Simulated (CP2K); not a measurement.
**A series of single points on KI**

System: KI (2 atoms in the cell).
Method: Kohn-Sham DFT of a periodic cell, PBE, GTH-PBE with UZH-TZVP basis, no spin polarisation (CP2K 2026.2).

The 6 runs differ only in the geometry, by an even scaling of the cell at fixed fractional positions. The structure derives from a Materials Project entry.

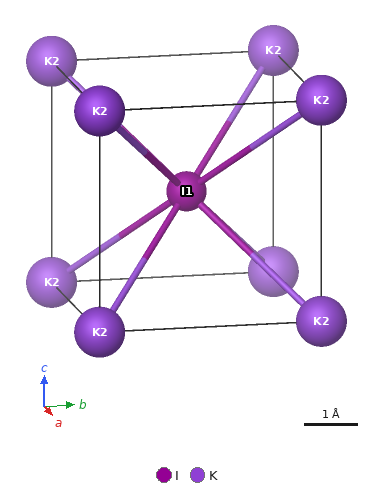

Figure 1. The structure of run 4 (ball-and-stick view of the cell of the calculation, seen slightly off an axis; atoms are numbered from 1 in the order of the input).

## Input of run 4
```
&GLOBAL
  PROJECT ki_eos
  RUN_TYPE ENERGY_FORCE
  PRINT_LEVEL LOW
&END GLOBAL
&FORCE_EVAL
  METHOD QS
  STRESS_TENSOR ANALYTICAL
  &DFT
    BASIS_SET_FILE_NAME BASIS_MOLOPT_UZH
    POTENTIAL_FILE_NAME POTENTIAL_UZH
    WFN_RESTART_FILE_NAME previous-RESTART.kp
    &MGRID
      CUTOFF 450
      REL_CUTOFF 60
      NGRIDS 4
    &END MGRID
    &QS
      METHOD GPW
      EPS_DEFAULT 1.0E-10
    &END QS
    &KPOINTS
      SCHEME MONKHORST-PACK 6 6 6
      GAMMA_CENTERED T
      SYMMETRY T
      SYMMETRY_BACKEND SPGLIB
    &END KPOINTS
    &SCF
      SCF_GUESS RESTART
      EPS_SCF 1.0E-6
      MAX_SCF 100
      ADDED_MOS 10
      CHOLESKY OFF
      EPS_EIGVAL 1.0E-7
      &DIAGONALIZATION ON
        ALGORITHM STANDARD
      &END DIAGONALIZATION
      &MIXING ON
        METHOD BROYDEN_MIXING
        ALPHA 0.4
        BETA 1.5
        NBUFFER 8
      &END MIXING
      &SMEAR ON
        METHOD FERMI_DIRAC
        ELECTRONIC_TEMPERATURE [K] 580.226
      &END SMEAR
    &END SCF
    &XC
      &XC_FUNCTIONAL PBE
      &END XC_FUNCTIONAL
    &END XC
    &PRINT
      &KPOINTS ON
      &END KPOINTS
      &MULLIKEN ON
      &END MULLIKEN
      &MO ON
        ENERGIES T
        OCCUPATION_NUMBERS T
        &EACH
          QS_SCF 0
        &END EACH
        ADD_LAST NUMERIC
      &END MO
    &END PRINT
  &END DFT
  &SUBSYS
    &CELL
      A 4.3196160091 0.0000000000 0.0000000000
      B 0.0000000000 4.3196160091 0.0000000000
      C 0.0000000000 0.0000000000 4.3196160091
      PERIODIC XYZ
    &END CELL
    &COORD
      SCALED
      I   0.5000000000 0.5000000000 0.5000000000
      K   0.0000000000 0.0000000000 0.0000000000
    &END COORD
    &KIND I
      BASIS_SET TZVP-MOLOPT-PBE-GTH-q7
      POTENTIAL GTH-PBE-q7
    &END KIND
    &KIND K
      BASIS_SET TZVP-MOLOPT-PBE-GTH-q9
      POTENTIAL GTH-PBE-q9
    &END KIND
    &PRINT
      &ATOMIC_COORDINATES ON
      &END ATOMIC_COORDINATES
      &CELL ON
      &END CELL
    &END PRINT
  &END SUBSYS
  &PRINT
    &FORCES ON
    &END FORCES
    &STRESS_TENSOR ON
    &END STRESS_TENSOR
  &END PRINT
&END FORCE_EVAL
```

Command:
```bash
OMP_NUM_THREADS=1 cp2k.psmp -i ki_eos.inp -o ki_eos.out
```

Lattice vectors (Å) and fractional positions of run 4:
```
   4.319616    0.000000    0.000000
   0.000000    4.319616    0.000000
   0.000000    0.000000    4.319616
I   0.500000  0.500000  0.500000
K   0.000000  0.000000  0.000000
```

Run 3 differs from it as follows:
```diff
-      A 4.3196160091 0.0000000000 0.0000000000
-      B 0.0000000000 4.3196160091 0.0000000000
-      C 0.0000000000 0.0000000000 4.3196160091
+      A 4.2623958146 0.0000000000 0.0000000000
+      B 0.0000000000 4.2623958146 0.0000000000
+      C 0.0000000000 0.0000000000 4.2623958146
```

## Results, with one run withheld

```csv
run,volume per atom (Å³),"free energy per atom, from the lowest run given (meV)",pressure (GPa),gap on the mesh (eV)
1,37.139,18.46,1.63,3.49
2,37.929,11.44,1.23,3.43
3,38.720,?,?,?
4,40.300,0.71,0.27,3.28
5,41.090,0.00,0.02,3.23
6,41.880,0.47,−0.21,3.19
```

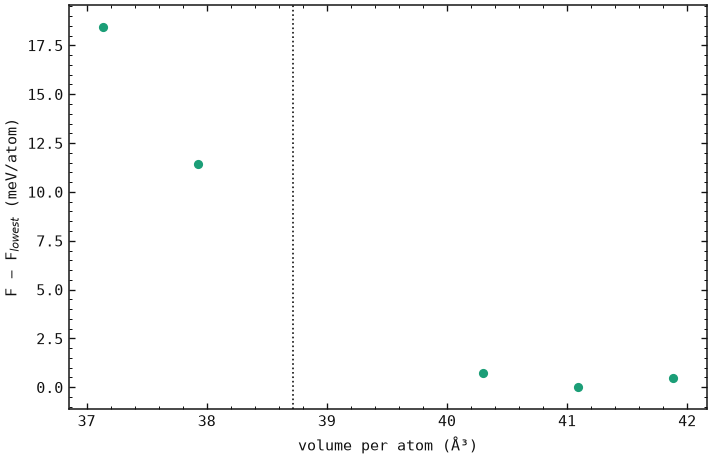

Figure 2. Free energy per atom of the runs given; the dotted line marks run 3.

Estimate the energy of run 3 from the others.

A cubic polynomial in V^(−2/3) (the Birch–Murnaghan form), fitted to the 5 runs given, misses them by under 0.01 meV per atom. With x = V^(−2/3) − 0.08608 Å⁻², it reads F = 2.4587 + 2261.6 x + 5.2389e+05 x² + 2.286e+06 x³ (meV per atom). At run 3 it gives 6.26 meV per atom, and the run itself gives 6.27. The slope of the fit gives a pressure −dF/dV of 0.87 GPa there, and the run prints 0.87 GPa. The fit has its minimum at 41.156 Å³ per atom, where V d²F/dV² gives 12.4 GPa: the bulk modulus at this level, since symmetry fixes the shape and the positions. The gap on the mesh goes, without turning, from 3.49 eV in run 1 to 3.19 eV in run 6; run 3 has 3.38 eV. These are gaps of this functional on this mesh, which can miss the band edges; they aren't the measured gap.

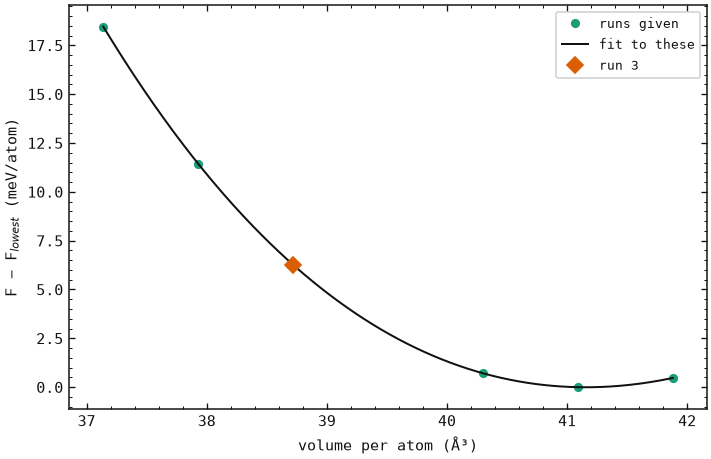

Figure 3. The fit and the withheld run.

## Some lines of the output (run 3)
```
[...]
                        Smear method:                                FERMI_DIRAC
  Step     Update method      Time    Convergence         Total energy    Change
  Fermi energy:                                                 0.12368147646410
  Total energy:                                               -39.84115189863891
  Total energy (extrapolated to T->0):                        -39.84115189863891
 MO| E(Fermi):            0.123681 a.u.          3.365544 eV
 MO| Band gap:            0.256412 a.u.          6.977315 eV
 MO| Band gap:            0.213276 a.u.          5.803544 eV
 MO| Band gap:            0.241866 a.u.          6.581515 eV
 MO| Band gap:            0.236808 a.u.          6.443887 eV
 MO| Band gap:            0.195873 a.u.          5.329988 eV
 MO| Band gap:            0.237444 a.u.          6.461185 eV
 MO| Band gap:            0.213768 a.u.          5.816917 eV
 MO| Band gap:            0.241758 a.u.          6.578575 eV
```

Time and hardware: 6 timed runs behind this (PBE single point; inputs of 2 atoms) took 21 to 33 s of wall time each (median 32 s), on one thread of Intel Xeon Platinum 8259CL (Skylake/Cascade Lake). The hosts were shared with other jobs, which can slow a run.
